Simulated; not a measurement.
# TaN: what the fields show

```yaml
crystal:
  lattice:
    - [2.17551, -2.17551, 0.00000]
    - [2.17551, 2.17551, 0.00000]
    - [0.00000, 0.00000, 4.41727]
  atoms:
    - { symbol: Ta, position: [0.50000, 0.50000, 0.00000] }
    - { symbol: Ta, position: [0.00000, 0.00000, 0.50000] }
    - { symbol: N, position: [0.00000, 0.00000, 0.00000] }
    - { symbol: N, position: [0.50000, 0.50000, 0.50000] }
```

Space group I4/mmm; changed on purpose from its base cell (strain -0.015 along x and y, +0.000 along z, atoms carried along); computed pressure about 11 GPa in this cell.

Theory: DFT PBE, scalar-relativistic, plane waves, PAW.

Core electrons are frozen (PAW), and the valence fields are smoothed inside the atomic spheres.

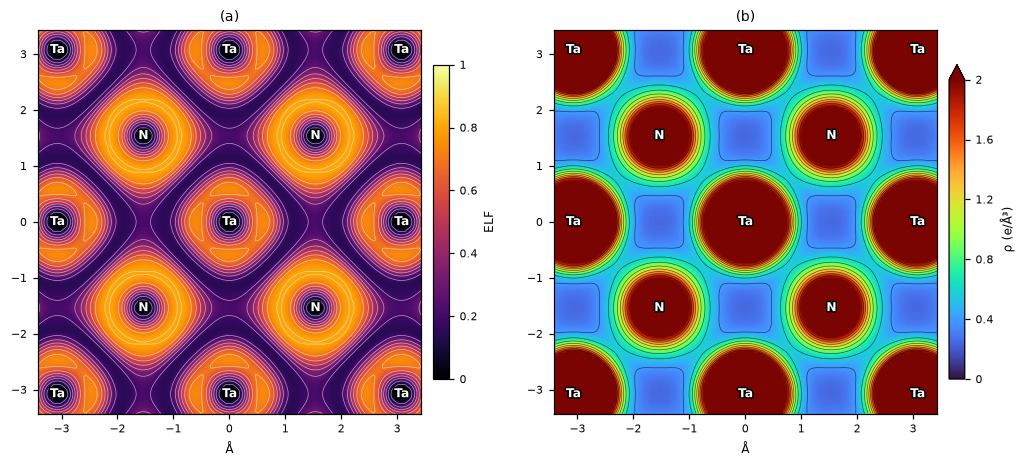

Figure 1. (a) ELF; (b) valence charge density (pseudo) on the (001) plane of the conventional cell.

### Describe what can be read from this map.

The plane passes through Ta and N nuclei. Ta–N (2.18 Å): the density is about 0.57 e/Å³ at the midpoint; the ELF peaks at about 0.80 in the valence shell of N, 0.7 Å from its nucleus, and is about 0.15 at the midpoint: no localised pair shows between them. Ta–Ta (3.08 Å): ρ at the midpoint is about 0.25 e/Å³; the ELF is about 0.20 at the midpoint: no shared electron pair shows on this line. Between the atoms the lowest density in this plane is 0.25 e/Å³. The features right at Ta lie inside the PAW spheres, where the map follows smoothed inner orbitals and isn't to be read closely.

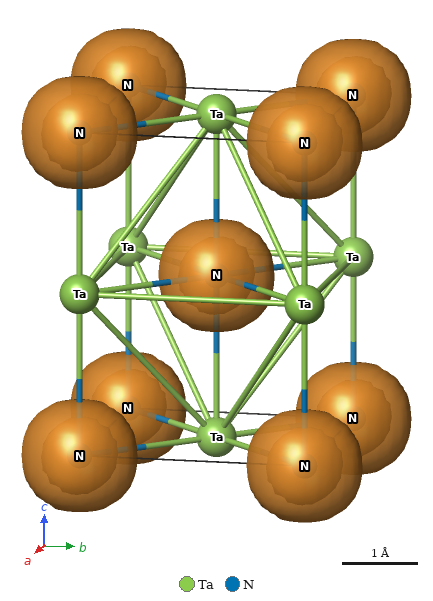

Figure 2. Isosurface of the ELF at 0.75 (orange), seen slightly off an axis. Core shells and regions of very low density are left out. Sticks mark near contacts.

### Identify the bonds, lone pairs and shells in this picture.

The ELF exceeds this value in two regions wrapped around N (the valence shell of each), counted in one cell of 4 atoms. Regions shared between cells count once.

### Does the calculation give a band gap?

It has no gap at the Fermi level in this calculation; for some compounds with open d or f shells that is a failure of the functional, or of the magnetic order tried, and not a property.

Cost: the PBE single point behind this (2 atoms in its input) took 22 s of wall time on 2 threads of Intel Xeon Platinum 8259CL (Skylake/Cascade Lake), with a peak memory of 0.67 GiB. Launch command: `dft run input.yaml --threads 2 --pin off --max-ram 5120MiB --backend cpu --events-out ev --progress --plain --runs-dir out`. The host was shared, so the time is rough. The program was a development build.
